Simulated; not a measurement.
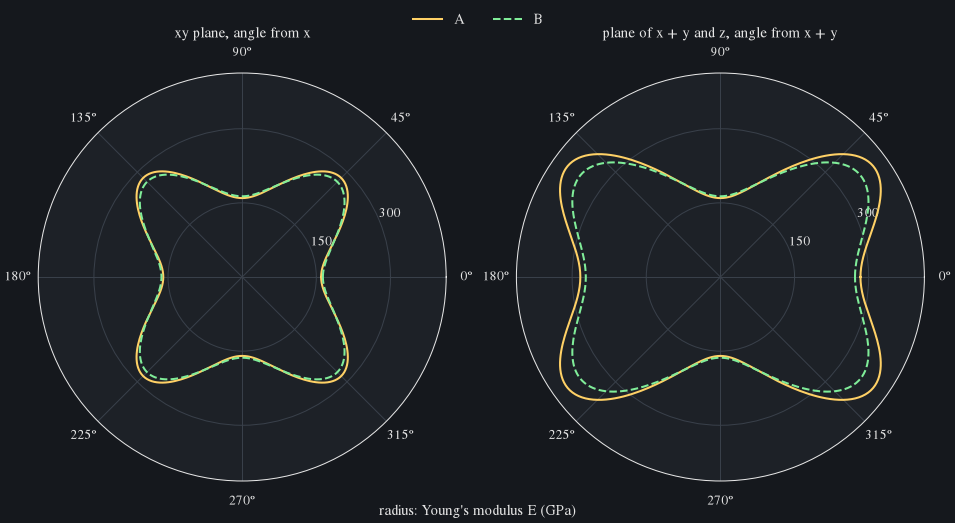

The figure compares two calculations of the directional Young's modulus. The first is for GaN, space group F-43m (No. 216).

Cell as given: a = 3.138 Å, b = 3.138 Å, c = 3.138 Å, α = 60.00°, β = 60.00°, γ = 60.00°; 2 atoms.

How it was computed, with an electronic-structure code: elastic stress-strain coefficients at zero temperature from small strains of the given cell, Voigt order xx yy zz yz xz xy, Cartesian axes of the cell vectors; plane waves with PAW datasets, Γ-centred k mesh. Level: PBE, no spin polarisation.

- wave cutoff: 420 eV
- k mesh: 10×10×10
- occupations: fixed
- ions: relaxed
- strain amplitude: 0.002

In the second, the cell is expanded by 5.9 % in volume, to 11.57 Å³/atom.

Question: Which of A and B is the second calculation, and what did the change do?

Answer: B. The bulk modulus falls from 235.5 to 184.8 GPa (−22 %), the shear modulus hardly changes (104.4 and 103.3 GPa), the least Young's modulus over all directions rises from 159.6 to 163.3 GPa (+2.3 %) and the largest falls from 382.1 to 350.3 GPa (−8.3 %). The shift of the bulk modulus amounts to a pressure derivative K′ = −d ln K/d ln V of 4.24.

Run times: of two timed runs behind this (PBE elastic-constant; inputs of 2 atoms), the shorter needed 71 s of wall time and the longer 72 s, on one thread of Arm Neoverse V1. Launch command: `dft run input.yaml --threads 1 --pin off --max-ram 3072MiB --backend cpu --events-out ev --progress --plain --runs-dir out`. The hosts were shared, so the times are rough. The program was a development build.
